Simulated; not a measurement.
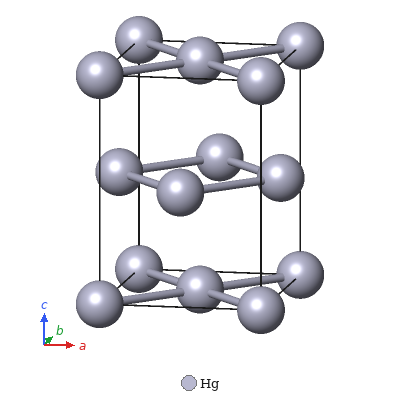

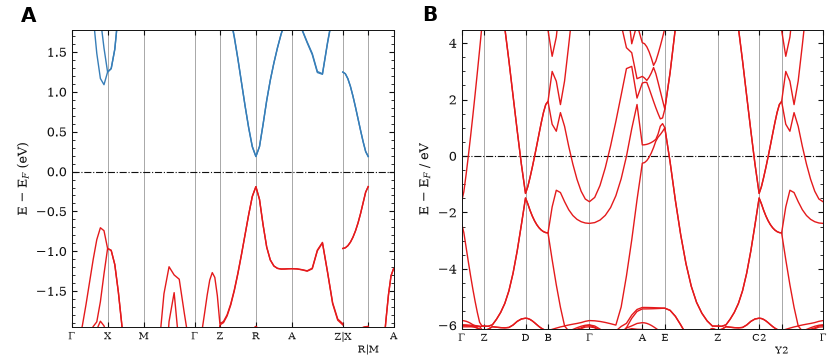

The first picture shows a structure, the second two computed band structures of different materials (energies from the Fermi level, put mid-gap where there is a gap). The structure was calculated with DFT, PBE, plane waves, PAW, no spin polarisation.

> Which plot belongs to the structure shown?

B. The structure is Hg, space group P2_1/m, 2 atoms in the cell, and the calculation gives a metal. The other plot: A is PbS, space group P4/nmm, 4 atoms in the cell (PBE, gap 0.4 eV).

Of two timed runs behind this (PBE band structure), the shorter took 5.4 s of wall time and the longer 7.9 s, on 2 threads of Arm Neoverse V1 or Arm Neoverse V2. Shared hosts; development build.
